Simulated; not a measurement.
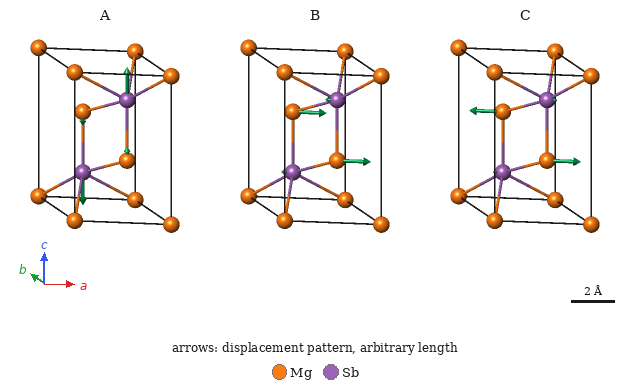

Modes of crystalline Mg$_{3}$Sb$_{2}$, space group P-3m1 (No. 164), at the zone centre (one member of each degenerate set). Displacements are drawn as green arrows; their common scale and sign are arbitrary. Style: ball-and-stick. Shown: the cell of the calculation, slightly off an axis.

Computed with DFT PBEsol, scalar-relativistic, plane waves, PAW.

Frequencies are those without the non-analytic (LO–TO) term.

Which are infrared-active and which Raman-active?

A is A₁g, Raman-active by symmetry (116 cm⁻¹). B is E_u, infrared-active by symmetry (220 cm⁻¹). C is E_g, Raman-active by symmetry (240 cm⁻¹). The crystal has a centre of inversion, so no mode is both.

Cost: the PBEsol phonon run behind this took 6.9 min of wall time on 2 threads of Arm Neoverse V1, with a peak memory of 3.1 GiB. The host was shared, and the program was a development build.
